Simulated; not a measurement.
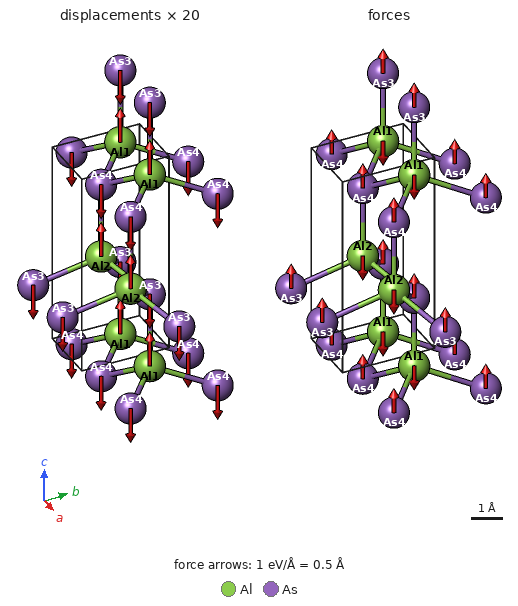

Left: a symmetric starting cell of AlAs, with red arrows for the displacements applied to it (without the part that the change of the cell carries along). Right: the displaced structure with the computed forces. Besides, the cell is strained by −0.5 % along c and +5.5 % across it (volume +10.8 %). A ball-and-stick model of the cell of the calculation, repeated 2 × 1 × 1 with one cell outlined, seen slightly off an axis.

All numbers below come from DFT PBE, scalar-relativistic, plane waves, PAW. (plane-wave cutoff 420 eV; k-point mesh 9 × 9 × 4; occupations gaussian; smearing width 0.02 eV; no spin polarisation)

Describe the distortion and the response.

Answer. Atoms are displaced by 0.06 Å relative to the cell: Al1 0.06 Å along +c, As3 0.06 Å along −c. No relaxation follows. The starting cell wasn't computed here and needn't be at equilibrium, so the pressure needn't be due to the change alone. The pressure is −2.8 GPa (not all of it need come from the change, since the unchanged cell can be under pressure at this level too). The principal stresses (compression positive) are 6.0 GPa along c and −7.1 GPa across it. The largest forces, 1.7 eV/Å, act on Al1, Al2, As3 and As4; on As3 it points along +c. The forces point straight back along the displacements (cosine −1.00). Near-neighbour distances before and after: Al–As 2.456 → 2.333 to 2.613 Å. The space group stays P6_3mc (No. 186).

Timing: the PBE single point behind this (4 atoms in its input) needed 7 s on one thread (processor not recorded). The command was `dft run input.yaml --threads 1 --pin off --max-ram 1331MiB --backend cpu --events-out ev --progress --plain --runs-dir out`. The program was a development build.
